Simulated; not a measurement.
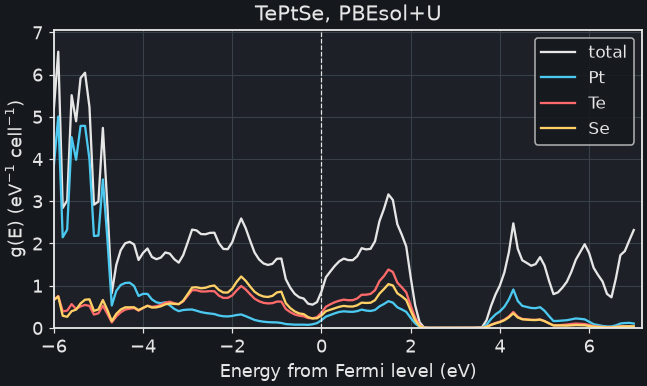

Write a caption that states what the plot shows.

Density of states of TePtSe, space group P3m1, 3 atoms in the cell (a = 3.908 Å, c = 5.342 Å (hexagonal axes)). Level of theory: PBEsol, Pt d U = 6 eV, built-in PAW, no spin polarisation, no spin-orbit coupling, 8×8×5 k mesh in the self-consistent step, 420 eV cutoff, Fermi-Dirac smearing of 0.05 eV. Energies are counted from the Fermi level. The partial curves are projected on Löwdin-orthogonalised atomic shells; they sum to less than the total at higher energies, where shells that weren't projected contribute.

It is a metal. The density of states is about 0.89 per eV and cell at the Fermi level (mean within 0.1 eV) and changes fast nearby: within 0.3 eV it runs from 0.55 to 1.5 per eV and cell. By projected weight, the states within 0.3 eV of the Fermi level are Te (43 %), Se (35 %) and Pt (22 %). The tallest peak in the window is at −5.3 eV; by projected weight it is Pt (79 %).

The density of states comes from the program's own step for it, whose mesh and broadening can differ from those of the self-consistent step. Spin-orbit coupling is left out, which matters for Pt, Te and Se. The PAW data sets were made with another functional. The cell comes from a database of computed structures, and whether it is the stable form of this composition wasn't checked.

Run time: the run behind this (3 atoms in its input) needed 36 s on 2 threads of Intel Xeon at 2.5 GHz (Skylake/Cascade Lake), with a peak memory of 0.62 GiB. Launch command: `dft run input.yaml --threads 2 --pin off --max-ram 5632MiB --backend cpu --events-out ev --progress --plain --runs-dir out`. The host was shared with other jobs. The program was a development build.
